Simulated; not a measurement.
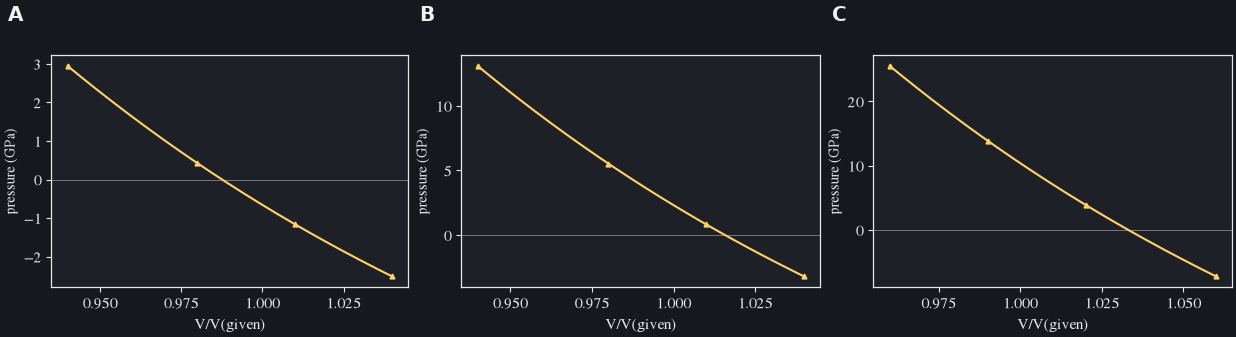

Each panel shows the pressure against V/V(given) for one of these solids: Mg₂Si, Fm-3m (No. 225), 21.7 Å³/atom; TaN, P6/mmm (No. 191), 11.3 Å³/atom; TiSi₂, Fddd (No. 70), 14.0 Å³/atom.

Method: periodic Kohn-Sham DFT of a crystal at fixed atoms, scaled to the stated factor times the given cell; pressure positive in compression, energy less spherical unpolarised free atoms. Level: PBE.

**Which panel belongs to which solid?**

A is Mg₂Si (pressure from −2.514 GPa to 2.947 GPa); B is TiSi₂ (pressure from −3.2 GPa to 13.1 GPa); C is TaN (pressure from −7.2 GPa to 25.5 GPa).

For Mg₂Si, limits of the calculation: small gap, it may come from the mesh.

For TaN, limits of the calculation: field gradient without spin-orbit coupling on heavy atoms; no gap: field gradients move with the k mesh; no spin-orbit coupling on heavy atoms; the atomic fractions, and in a volume scan the shape, are frozen while scaling, which makes layered, chain and framework solids too stiff.

For TiSi₂, limits of the calculation: no gap: field gradients move with the k mesh; the atomic fractions, and in a volume scan the shape, are frozen while scaling, which makes layered, chain and framework solids too stiff.

Cost: 12 timed runs behind this (inputs of 3 to 6 atoms) took 1.9 to 25 s of wall time each (median 11 s), on 1 to 2 threads of Arm Neoverse V2 or Intel Xeon 6975P-C (Granite Rapids). Launch command of the longest: `dft run input.yaml --threads 2 --pin off --max-ram 6144MiB --backend cpu --events-out ev --progress --plain --runs-dir out`. The hosts were shared, so the times are rough. The program was a development build.
